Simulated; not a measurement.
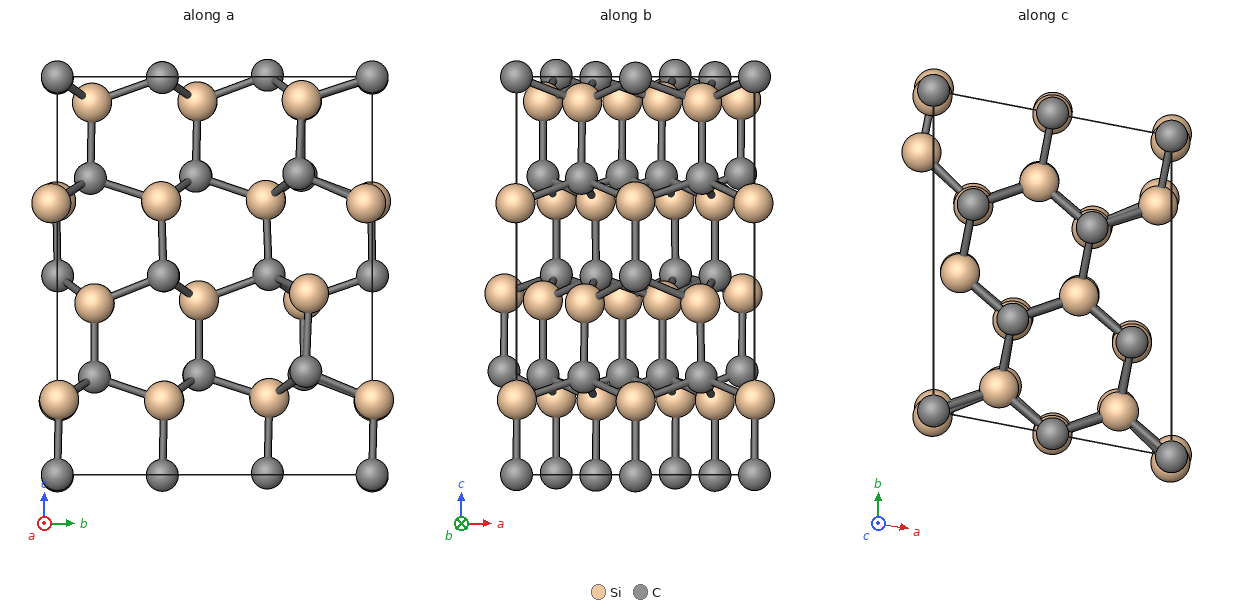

Structure drawing (ball-and-stick), viewed along the a axis, along the b axis and along the c axis. One cell (the run's own, in a reduced setting) is framed, with atoms on its boundary repeated.

Bond cut-offs: C–Si up to 2.17 Å (cut-off distances).

The composition is Si$_{24}$C$_{23}$.

### What are the neighbours of C?

Each C has four Si in a tetrahedral arrangement.

### How do the bonded atoms link up through the crystal?

The bonds build a three-dimensional framework.

The model was built from a structure as deposited in the Crystallography Open Database, repeated into a supercell with a point defect put in. The atoms were relaxed in a fixed cell with DFT, PBE, plane-wave PAW, scalar-relativistic.

Timing: the run behind this (47 atoms in its input) took 4.1 min on 4 threads of Intel Xeon Platinum 8488C (Sapphire Rapids), with a peak memory of 2.9 GiB. The host was shared, and the program was a development build.
